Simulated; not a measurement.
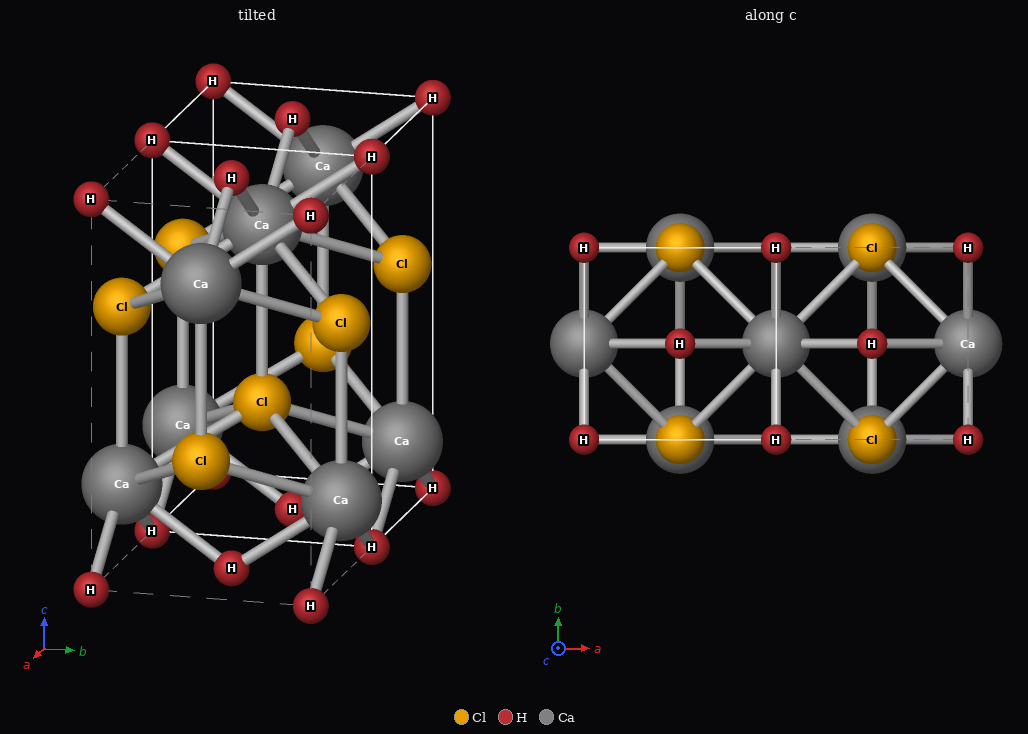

Drawn in the ball-and-stick manner and seen slightly off an axis and along the c axis. The drawing covers 2×1×1 cells, and the solid lines enclose one conventional unit cell.

CaHCl, space group P4/nmm (No. 129), a = 3.81 Å, b = 3.81 Å, c = 6.78 Å, α = 90.00°, β = 90.00°, γ = 90.00°.

Results below were computed with DFT, PAW plane waves, PBE; the settings were a 420 eV plane-wave basis, k-points on a 7×7×4 grid, Fermi-Dirac smearing of 0.025 eV, no spin polarisation.

> Predict the gap.

An insulator at this level, with a gap of 3.75 eV on the k-mesh (the true edges may lie between mesh points, so the gap can be somewhat smaller).

> What pressure does the calculation give for this cell?

The computed pressure is 1.4 GPa (compressed: it would expand).

About the cell: it is a structure as deposited in the Crystallography Open Database, scaled to 97.4 % of the listed volume, and it is unrelaxed. It was run through an electronic-structure code as a DFT input.

The run behind this (6 atoms in its input) needed 27 s of wall time on one thread (processor not recorded). The program was a development build.
